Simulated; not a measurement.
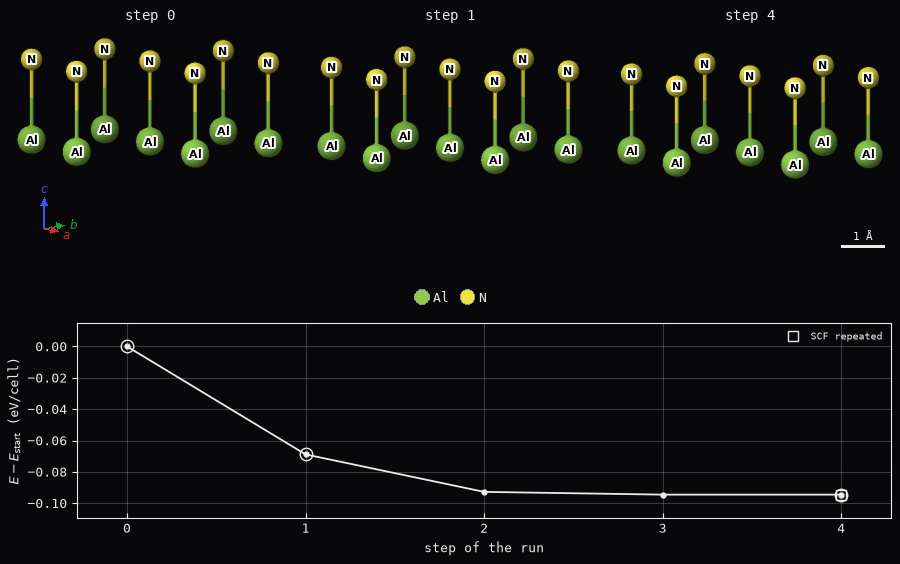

Frames of a constrained relaxation of a slab of composition Al₈N (cut from the P6_3/mmc phase), marked on the history of the run. A ball-and-stick model of the atoms within 4.2 Å of the atom that moves most (axes of the 2 × 3 repeat of the cell, outlined in the plane, without the vacuum), seen slightly off an axis.

Case: N put at a top Al site. The slab is the (0 0 1) face of Al with N on it. 4 atoms are held fixed.

All numbers below come from DFT PBEsol, scalar-relativistic, plane waves, PAW.

Input file:
```yaml
crystal:
  lattice:
    - [2.8362844918, 0.0, 0.0]
    - [-1.4181422459, 2.4562944222, 0.0]
    - [0.0, 0.0, 35.3137615486]
  atoms:
    - { symbol: Al, position: [0.3333333333, 0.6666666667, 0.2406993655] }
    - { symbol: Al, position: [0.0, 0.0, 0.3066945262] }
    - { symbol: Al, position: [0.6666666667, 0.3333333333, 0.3726896867] }
    - { symbol: Al, position: [0.0, 0.0, 0.4386848473] }
    - { symbol: Al, position: [0.3333333333, 0.6666666667, 0.5041562487] }
    - { symbol: Al, position: [0.0, 0.0, 0.570437369] }
    - { symbol: Al, position: [0.6666666667, 0.3333333333, 0.6367922388] }
    - { symbol: Al, position: [0.0, 0.0, 0.7041304568] }
    - { symbol: "N", position: [0.0, 0.0, 0.7585001959] }
basis:
  ecutwfc: 420
kpoints:
  mp_grid: { grid: [12, 12, 1] }
hamiltonian:
  xc: pbesol
scf:
  occupations: { method: gaussian, width: 0.1 }
output:
  forces: true
  eigenvalues: true
  write_density: true
  write_potential: true
  elf: true
  volumetric_format: npy
relax:
  adjacent_minimum: "off"
  f_tol: 0.03
  max_steps: 70
  constraints: [{ sites: [0, 1, 2, 3] }]
efield:
  axis: 3
  dipole_correction: true
  ramp_width: 0.04
```

Launched with:
```bash
dft run input.yaml --threads 1 --pin off --max-ram 2560MiB --backend cpu --events-out ev --progress --plain --runs-dir out
```

### Describe the path.

The energy falls by 94.5 meV per cell of the calculation in 3 accepted moves (4 points after the start). The largest force component left free by the constraints goes from 1.2 to 0.015 eV/Å. 1 step only repeated the SCF at the same geometry. N9 moves most: 0.35 Å along the normal (−c). Largest moves by element: N 0.35 Å, Al 0.26 Å. The cell doesn't change. Near-neighbour distances that change, for instance: Al8–N9 1.920 → 1.827 Å. Cost: 25 s on 1 thread of AMD EPYC 9R45 96-Core Processor (Zen 5) (shared host), peak memory 0.51 GiB. From step 0 to 1: N9 moves most (0.19 Å), energy −68.9 meV per cell of the calculation. From step 1 to 4: N9 moves most (0.16 Å), energy −25.6 meV per cell of the calculation.

```
step  E − E(0), meV/atom  largest force component, eV/Å                         note
   0                0.00                         1.2426                             
   1               -7.65                         0.7958                             
   2              -10.31                         0.2422                             
   3              -10.50                         0.0148                             
   4              -10.50                         0.0148  same geometry, SCF repeated
```

Limits of the set-up: the cell has an odd number of electrons but was run without spin polarisation; the periodic images lie only 2.8 Å apart, so the values are limited by the cell's size.
